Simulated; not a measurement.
**Single-point calculation, with input and output: Ge$_{48}$Si (part 2 of 2)**

Ge$_{48}$Si (defect cell, 49 atoms in the cell); DFT PBE, scalar-relativistic, plane waves, PAW, spin-polarised; cutoff 420 eV, 2×2×2 k-mesh, Gaussian smearing of 0.05 eV, collinear spins. The structure derives from a Materials Project entry.

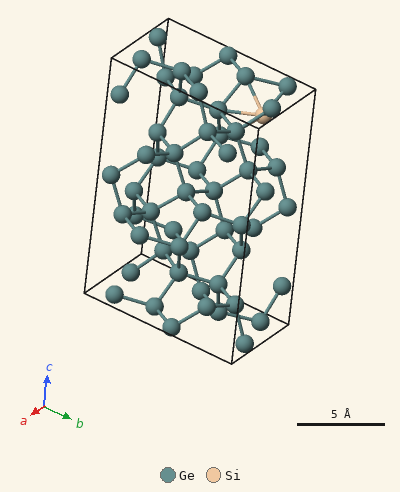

**Figure 1.** The structure as given in the input (ball-and-stick view of the cell of the calculation, seen slightly off an axis). An atom can appear more than once, as a periodic image.

What the program printed, continued
```
--- Forces (eV/Å), atoms counted from 1 ---
  atom   1  Ge    -0.00297394    -0.00165077     0.00173575
  atom   2  Ge    -0.00377479     0.00354920    -0.00848246
  atom   3  Ge    -0.00167218    -0.00069977     0.00113310
  atom   4  Ge     0.00073275     0.00365495     0.00058522
  atom   5  Ge    -0.00107497    -0.00184502    -0.00000319
  atom   6  Ge     0.00284528    -0.00036538     0.00052651
  atom   7  Ge    -0.00082131    -0.00071461     0.00152105
  atom   8  Ge    -0.00057635    -0.00058511    -0.00088801
  atom   9  Ge    -0.00029554    -0.00211969    -0.00399832
  atom  10  Ge    -0.00198702     0.00152184     0.00049671
  atom  11  Ge     0.00879284     0.00539437     0.00497571
  atom  12  Ge     0.00118576    -0.00284785    -0.00017544
  atom  13  Ge     0.00263632     0.00091849     0.00176623
  atom  14  Ge    -0.00498386    -0.00312824     0.01449786
  atom  15  Ge     0.00059835     0.00044613     0.00011304
  atom  16  Ge    -0.00102552    -0.00349368    -0.00038169
  atom  17  Ge     0.00136398     0.00093146    -0.00136499
  atom  18  Ge     0.00097511     0.00138166     0.00307072
  atom  19  Ge     0.00342920    -0.00012603    -0.00013315
  atom  20  Ge    -0.00110712     0.00079711     0.00095482
  atom  21  Ge     0.00140222     0.00670128     0.00103394
  atom  22  Ge     0.00177715    -0.00069543    -0.00017861
  atom  23  Ge     0.00046053    -0.00040561     0.00125460
  atom  24  Ge    -0.00110522     0.00110918     0.00548489
  atom  25  Ge    -0.00295203     0.00334925     0.00780863
  atom  26  Ge    -0.00334497    -0.00160883    -0.00161282
  atom  27  Ge     0.00042938     0.00372205    -0.00078328
  atom  28  Ge    -0.00189745    -0.00114878    -0.00110913
  atom  29  Ge     0.00257774    -0.00044243    -0.00066470
  atom  30  Ge    -0.00142496    -0.00162627    -0.00010674
  atom  31  Ge    -0.00049658    -0.00031678     0.00096835
  atom  32  Ge    -0.00070123    -0.00102148    -0.00158419
  atom  33  Ge    -0.00213086     0.00152191    -0.00058286
  atom  34  Ge    -0.00029753    -0.00226977     0.00391611
  atom  35  Ge     0.00157681    -0.00278174     0.00014289
  atom  36  Ge     0.00873178     0.00471451    -0.00560942
  atom  37  Ge     0.00249067     0.00071766    -0.00092371
  atom  38  Ge    -0.00436799    -0.00376513    -0.01384704
  atom  39  Ge     0.00093936     0.00014060    -0.00021551
  atom  40  Ge    -0.00087743    -0.00337305     0.00051543
  atom  41  Ge     0.00165464     0.00074573     0.00131837
  atom  42  Ge     0.00131247     0.00111319    -0.00311569
  atom  43  Ge     0.00385894    -0.00021462     0.00027434
  atom  44  Ge    -0.00089393     0.00077725    -0.00103864
  atom  45  Ge     0.00175258     0.00668194    -0.00097501
  atom  46  Ge     0.00206313    -0.00077367     0.00023996
  atom  47  Ge     0.00038851    -0.00058653    -0.00090508
  atom  48  Ge    -0.00099630     0.00108766    -0.00541415
  atom  49  Si    -0.01219859    -0.01237354    -0.00024021
  max |Σ_I F_I| component: 2.38e-6 eV/Å
--- Band table (eV; the first three rows and the last of 16) ---
  k-point 0 ↑: bands = ["-16.3064", "-16.2889", "-16.2806", "-16.2696", "-16.2659", "-16.2614", "-16.2534", "-16.2512", "-16.2502", "-16.2386", ... 197 levels left out ..., "-15.8621", "-15.8619", "-15.8600", "-15.8521", "-15.8484", "-15.8453", "-15.8449", "-15.8423", "-15.8408", "-15.8401", "-15.8379", "-15.8338", "-15.8301", "-15.8278", "-15.8262", "-15.8237", "-15.8195", "-15.8189", "-15.8160", "-15.8151", "-15.8147", "-15.8115", "-15.8087", "-15.8063", "-15.8045", "-15.7973", "-15.7968", "-15.7948", "-15.7938",
      "-15.7877", "-15.7856", "-15.7793", "-15.7739", "-4.2766", "-3.5051", "-3.2584", "-2.8524", "-2.6332", "-2.5915", "-2.5268", "-2.5247", "-2.5198", "-2.5175", "-2.4891", "-2.1539", "-2.1134", "-1.6569", "-1.5605", "-1.5294", "-1.4779", "-1.2875", "-1.2758", "-1.2262", "-1.2196", "-1.1994", "-1.1570", "-0.6082", "0.0130", "0.3516", "0.6923", "0.7538", "0.7646", "0.7721", "0.8202", "1.0090", "1.0193", "1.0501", "1.0713", "1.0875",
      "1.8596", "2.1301", "2.4013", "2.4915", "2.5411", "2.5594", "2.5731", "2.5752", "2.5900", "2.6921", "3.6801", "3.9020", "4.0997", "4.1116", "4.1552", "4.2030", "4.6446", "4.8625", "4.9124", "5.0402", "5.1899", "5.1945", "5.3170", "5.4677", "5.4683", "5.5657", "5.6920", "5.6990", "5.8462", "5.8614", "5.8858", "5.9226", "5.9441", "5.9594", "5.9653", "6.0025", "6.0073", "6.0460", "6.0479", "6.0862",
      "6.0866", "6.1163", "6.1248", "6.1342", "6.1438", "6.1637", "6.2424", "6.2520", "6.2665", "6.2925", "7.0418", "7.0689", "7.0719", "7.1141", "7.1948", "7.2066", "7.2291", "7.4058", "8.3811", "8.5316", "8.6099", "8.7257", "8.7561", "9.0661", "9.0895", "9.1295", "9.2035", "9.4678", "9.7655", "9.8214", "9.8568", "10.1813", "10.3811", "10.5500", "10.6623", "10.7027", "10.7258", "10.8206", "10.8347", "10.8564",
      "10.9006", "10.9284", "10.9491", "10.9660", "10.9701", "11.0011", "11.0108", "11.0882", "11.1149", "11.3279", "11.4730", "11.4944", "11.6618", "11.6809", "11.7471", "11.8084", "11.8519", "11.8813", "11.9197", "11.9557", "12.0570", "12.1495", "12.3087", "12.3355", "12.4371", "12.5833", "12.8867", "12.8888", "12.9800", "13.0549", "13.0977", "13.1328", "13.1560", "13.1580", "13.1688", "13.1871", "13.2184", "13.2509", "13.2729", "13.2890",
      "13.2977", "13.3932", "13.5583", "13.5665", "13.6261", "13.7271", "13.8041", "13.9814", "14.0109", "14.0593", "14.1770"]
  k-point 1 ↑: bands = ["-16.3064", "-16.2889", "-16.2806", "-16.2694", "-16.2659", "-16.2614", "-16.2534", "-16.2512", "-16.2503", "-16.2387", ... 197 levels left out ..., "-15.8624", "-15.8612", "-15.8590", "-15.8511", "-15.8505", "-15.8445", "-15.8429", "-15.8426", "-15.8411", "-15.8398", "-15.8363", "-15.8346", "-15.8296", "-15.8256", "-15.8255", "-15.8242", "-15.8195", "-15.8187", "-15.8163", "-15.8155", "-15.8152", "-15.8122", "-15.8087", "-15.8061", "-15.8055", "-15.7977", "-15.7963", "-15.7949", "-15.7938",
      "-15.7878", "-15.7856", "-15.7795", "-15.7740", "-4.1634", "-3.8970", "-3.0657", "-2.7900", "-2.7685", "-2.7168", "-2.3990", "-2.2911", "-2.1262", "-2.0761", "-2.0309", "-1.9934", "-1.9884", "-1.9745", "-1.9345", "-1.9203", "-1.8870", "-1.8844", "-1.8805", "-1.8330", "-0.7819", "-0.6259", "-0.2634", "-0.1913", "-0.1482", "-0.1072", "0.2335", "0.3174", "0.6837", "1.0602", "1.2863", "1.4145", "1.4230", "1.4651", "1.4836", "1.5518",
      "1.5593", "1.5653", "1.6860", "1.7831", "2.3473", "2.3677", "2.4521", "2.8083", "2.8615", "2.9136", "2.9740", "3.9731", "4.0649", "4.1129", "4.3128", "4.3936", "4.7117", "4.7599", "5.0299", "5.0489", "5.2762", "5.5394", "5.5769", "5.6202", "5.6714", "5.7324", "5.7562", "5.7799", "5.8035", "5.8040", "5.8135", "5.8162", "5.8589", "5.8645", "5.9062", "5.9677", "6.0052", "6.0824", "6.0846", "6.1298",
      "6.1502", "6.1819", "6.1935", "6.2245", "6.2576", "6.2853", "6.2910", "6.3174", "6.3757", "6.4074", "6.5643", "6.6374", "6.7981", "6.8428", "6.8545", "6.8879", "7.3769", "8.0397", "8.1170", "8.2023", "8.2817", "9.1600", "9.3759", "9.4023", "9.6244", "9.6726", "9.7675", "9.7754", "9.8265", "9.8556", "9.8814", "9.9169", "9.9609", "10.0081", "10.0846", "10.1885", "10.1998", "10.2441", "10.4952", "10.6068",
      "10.6831", "10.7378", "10.7768", "10.8901", "10.9613", "11.0544", "11.1260", "11.2535", "11.3474", "11.3580", "11.3865", "11.4304", "11.4577", "11.6037", "11.7598", "11.8562", "11.9020", "11.9532", "11.9536", "12.0517", "12.1075", "12.1092", "12.1479", "12.1915", "12.1985", "12.4362", "12.4871", "12.5537", "12.7057", "13.0584", "13.0863", "13.3170", "13.3447", "13.3862", "13.6027", "13.6238", "13.6701", "13.7173", "13.7609", "13.8050",
      "13.8430", "13.8442", "13.9458", "13.9546", "14.0036", "14.0268", "14.0562", "14.0801", "14.1743", "14.1941", "14.2264"]
  k-point 2 ↑: bands = ["-16.3063", "-16.2890", "-16.2802", "-16.2697", "-16.2644", "-16.2617", "-16.2536", "-16.2515", "-16.2487", "-16.2399", ... 197 levels left out ..., "-15.8614", "-15.8587", "-15.8571", "-15.8552", "-15.8501", "-15.8480", "-15.8459", "-15.8442", "-15.8421", "-15.8363", "-15.8344", "-15.8334", "-15.8322", "-15.8296", "-15.8254", "-15.8237", "-15.8209", "-15.8181", "-15.8163", "-15.8148", "-15.8120", "-15.8096", "-15.8081", "-15.8042", "-15.8010", "-15.7977", "-15.7963", "-15.7955", "-15.7945",
      "-15.7876", "-15.7857", "-15.7795", "-15.7767", "-4.0221", "-3.7183", "-3.4192", "-3.2727", "-2.7142", "-2.5791", "-2.4860", "-2.4706", "-2.3999", "-2.3888", "-2.1293", "-2.1182", "-1.9938", "-1.9750", "-1.8198", "-1.7427", "-1.2600", "-1.2312", "-1.2055", "-1.1902", "-0.9202", "-0.8974", "-0.8639", "-0.8138", "0.1863", "0.2738", "0.2983", "0.4869", "0.5895", "0.6576", "0.7284", "0.7583", "1.3216", "1.3325", "1.4317", "1.6318",
      "1.7878", "1.8670", "1.8965", "1.9086", "2.2231", "2.2798", "2.3303", "2.3591", "2.8420", "3.9569", "4.0054", "4.1169", "4.2901", "4.3625", "4.4194", "4.4880", "4.5490", "4.5869", "4.6077", "4.6834", "4.8961", "4.9418", "5.2154", "5.2340", "5.2793", "5.3299", "5.4266", "5.4476", "5.4952", "5.5461", "5.5718", "5.5998", "5.6660", "5.6782", "5.7175", "5.7556", "6.1491", "6.2193", "6.3131", "6.3341",
      "6.3959", "6.4541", "6.5448", "6.5969", "6.6019", "6.6380", "6.6493", "6.7941", "6.8103", "6.8213", "6.8343", "6.8515", "7.1755", "7.2134", "7.3177", "7.4201", "7.4750", "7.4852", "7.6677", "7.8445", "7.9486", "8.9021", "9.2015", "9.2490", "9.3253", "9.5160", "9.5455", "9.7730", "9.8797", "9.9795", "10.0096", "10.1692", "10.1921", "10.2534", "10.2680", "10.3067", "10.3169", "10.3491", "10.3993", "10.4742",
      "10.5314", "10.8357", "10.8406", "10.9439", "11.0344", "11.1829", "11.3767", "11.3901", "11.4364", "11.4808", "11.5047", "11.5263", "11.5749", "11.6032", "11.7715", "11.9121", "11.9544", "12.0336", "12.0566", "12.0977", "12.1120", "12.1736", "12.2183", "12.2739", "12.3684", "12.4235", "12.4710", "12.4850", "12.5063", "12.5529", "12.6046", "12.7003", "12.7659", "12.8786", "12.9374", "12.9689", "13.0287", "13.0584", "13.0926", "13.2597",
      "13.3625", "13.4636", "13.6031", "13.6892", "13.7114", "13.8432", "13.8671", "13.9538", "14.0769", "14.0937", "14.2251"]
  k-point 7 ↓: bands = ["-16.3067", "-16.2886", "-16.2802", "-16.2706", "-16.2630", "-16.2619", "-16.2541", "-16.2524", "-16.2492", "-16.2417", ... 197 levels left out ..., "-15.8630", "-15.8592", "-15.8589", "-15.8544", "-15.8512", "-15.8472", "-15.8457", "-15.8453", "-15.8413", "-15.8400", "-15.8342", "-15.8338", "-15.8321", "-15.8301", "-15.8259", "-15.8255", "-15.8199", "-15.8192", "-15.8188", "-15.8167", "-15.8155", "-15.8084", "-15.8066", "-15.8050", "-15.8038", "-15.7994", "-15.7939", "-15.7934", "-15.7917",
      "-15.7894", "-15.7883", "-15.7756", "-15.7750", "-3.8698", "-3.3994", "-3.3274", "-3.3041", "-3.2411", "-3.2311", "-2.6914", "-2.5634", "-2.5513", "-2.4963", "-2.1800", "-2.1678", "-1.5732", "-1.5152", "-1.2665", "-1.2063", "-1.1506", "-1.1425", "-1.0892", "-1.0753", "-1.0298", "-0.9739", "-0.6572", "-0.5067", "0.0016", "0.0198", "0.1369", "0.4561", "0.4793", "0.5027", "0.5690", "0.7248", "0.7745", "0.7801", "0.7851", "0.8162",
      "1.8509", "1.8745", "2.2410", "2.5215", "2.5324", "2.5655", "2.5800", "3.7815", "3.7926", "3.9737", "3.9767", "4.0194", "4.1158", "4.1614", "4.1853", "4.2025", "4.2437", "4.2489", "4.2769", "4.2979", "4.3760", "4.4122", "4.9755", "5.0445", "5.3412", "5.3509", "5.5083", "5.5502", "5.6848", "5.7444", "5.7465", "5.8608", "5.9087", "5.9149", "5.9764", "5.9988", "6.0248", "6.0450", "6.1182", "6.1184",
      "6.2302", "6.2519", "6.5861", "6.6157", "6.6215", "6.6290", "6.8980", "6.9531", "7.0595", "7.1023", "7.1097", "7.1592", "7.2182", "7.2260", "7.2338", "7.2500", "7.4881", "7.7332", "7.7886", "7.7984", "7.8170", "8.6213", "9.1524", "9.1586", "9.2462", "9.3513", "9.4071", "9.5167", "9.6625", "9.8369", "9.8861", "9.9224", "10.2047", "10.2880", "10.4846", "10.5956", "10.6887", "10.7592", "10.8369", "10.8495",
      "10.8711", "10.9234", "10.9294", "10.9778", "10.9789", "11.0653", "11.0943", "11.1538", "11.4225", "11.4664", "11.4948", "11.5256", "11.6027", "11.7495", "11.8673", "11.8808", "11.8848", "11.9265", "12.0056", "12.0343", "12.0586", "12.1349", "12.1871", "12.2023", "12.2269", "12.2871", "12.3562", "12.5257", "12.6976", "12.7918", "12.8141", "12.8410", "12.8793", "12.9401", "13.0088", "13.0300", "13.0473", "13.1178", "13.1654", "13.1969",
      "13.2730", "13.3605", "13.4307", "13.5425", "13.5946", "13.8829", "13.9278", "14.0462", "14.0748", "14.1196", "14.1552"]
--- Löwdin populations: 49 sites ---
  site symbol       q [e]    m [muB]
     0     Ge     13.9800     0.0000
     1     Ge     13.9782     0.0000
     2     Ge     13.9798     0.0000
     3     Ge     13.9860     0.0000
     4     Ge     13.9799    -0.0000
     5     Ge     13.9814    -0.0000
     6     Ge     13.9817    -0.0000
     7     Ge     13.9847     0.0000
     8     Ge     13.9834    -0.0000
     9     Ge     13.9848    -0.0000
    10     Ge     13.9741    -0.0000
    11     Ge     13.9862    -0.0000
    12     Ge     13.9876     0.0000
    13     Ge     13.9607    -0.0000
    14     Ge     13.9709     0.0000
    15     Ge     13.9745     0.0000
    16     Ge     13.9792    -0.0000
    17     Ge     13.9847     0.0000
    18     Ge     13.9935     0.0000
    19     Ge     13.9810    -0.0000
    20     Ge     13.9787     0.0000
    21     Ge     13.9820     0.0000
    22     Ge     13.9817     0.0000
    23     Ge     13.9711    -0.0000
    24     Ge     13.9782     0.0000
    25     Ge     13.9800     0.0000
    26     Ge     13.9860     0.0000
    27     Ge     13.9798     0.0000
    28     Ge     13.9814    -0.0000
    29     Ge     13.9799    -0.0000
    30     Ge     13.9847     0.0000
    31     Ge     13.9817    -0.0000
    32     Ge     13.9848    -0.0000
    33     Ge     13.9834    -0.0000
    34     Ge     13.9862    -0.0000
    35     Ge     13.9740    -0.0000
    36     Ge     13.9877     0.0000
    37     Ge     13.9607    -0.0000
    38     Ge     13.9709     0.0000
    39     Ge     13.9745     0.0000
    40     Ge     13.9792    -0.0000
    41     Ge     13.9847     0.0000
    42     Ge     13.9935     0.0000
    43     Ge     13.9810    -0.0000
    44     Ge     13.9787     0.0000
    45     Ge     13.9820     0.0000
    46     Ge     13.9817     0.0000
    47     Ge     13.9711    -0.0000
    48     Si      3.8345    -0.0000
  spilling = 0.001648 (of n_electrons = 676.000000)
--- Bader charges: 49 sites ---
  site symbol  charge [e]  shift [e]    m [muB]
     0     Ge      0.0041     0.0001     0.0000
     1     Ge     -0.0766     0.0005     0.0000
     2     Ge      0.0043     0.0001     0.0000
     3     Ge      0.0020     0.0001     0.0000
     4     Ge      0.0033     0.0000     0.0000
     5     Ge     -0.0012     0.0000     0.0000
     6     Ge     -0.0008     0.0000     0.0000
     7     Ge     -0.0019     0.0000     0.0000
     8     Ge      0.0171     0.0001     0.0000
     9     Ge     -0.0028     0.0000     0.0000
    10     Ge     -0.0339     0.0001     0.0000
    11     Ge     -0.0020     0.0000     0.0000
    12     Ge      0.0185     0.0000     0.0000
    13     Ge     -0.0387     0.0009     0.0000
    14     Ge      0.0148     0.0000     0.0000
    15     Ge      0.0065     0.0000     0.0000
    16     Ge      0.0043     0.0000     0.0000
    17     Ge     -0.0025     0.0000     0.0000
    18     Ge     -0.0088     0.0000     0.0000
    19     Ge      0.0019     0.0000     0.0000
    20     Ge      0.0072     0.0000     0.0000
    21     Ge     -0.0026     0.0000     0.0000
    22     Ge      0.0007     0.0000     0.0000
    23     Ge      0.0134     0.0000     0.0000
    24     Ge     -0.0764     0.0005     0.0000
    25     Ge      0.0041     0.0001     0.0000
    26     Ge      0.0020     0.0001     0.0000
    27     Ge      0.0042     0.0001     0.0000
    28     Ge     -0.0010     0.0000     0.0000
    29     Ge      0.0035     0.0000     0.0000
    30     Ge     -0.0021     0.0000     0.0000
    31     Ge     -0.0008     0.0000     0.0000
    32     Ge     -0.0029     0.0000     0.0000
    33     Ge      0.0171     0.0001     0.0000
    34     Ge     -0.0019     0.0000     0.0000
    35     Ge     -0.0338     0.0001     0.0000
    36     Ge      0.0185     0.0000     0.0000
    37     Ge     -0.0387     0.0009     0.0000
    38     Ge      0.0148     0.0000     0.0000
    39     Ge      0.0065     0.0000     0.0000
    40     Ge      0.0043     0.0000     0.0000
    41     Ge     -0.0026     0.0000     0.0000
    42     Ge     -0.0088     0.0000     0.0000
    43     Ge      0.0019     0.0000     0.0000
    44     Ge      0.0072     0.0000     0.0000
    45     Ge     -0.0026     0.0000     0.0000
    46     Ge      0.0007     0.0000     0.0000
    47     Ge      0.0134     0.0000     0.0000
    48     Si      0.1475     0.0044     0.0000
  estimated error of the sums over rays = 4.7e-4 e
```

Key numbers

- outcome: converged
- electrons treated: 676
- free energy: −206790.1523 eV
- Fermi energy: 9.000 eV
- gap on the k-point mesh: none (metallic)
- net moment of the cell: 0.00 μB
- integrated absolute moment: 0.00 μB
- largest force (length of the vector): 0.017 eV/Å
- hardware: 8 threads of Arm Neoverse V2, 24 GiB of memory available, shared host
- wall time: 3.9 min (CPU time 30 min)
- peak memory: 12 GiB

Notes on the run: starting moments were lost or changed.
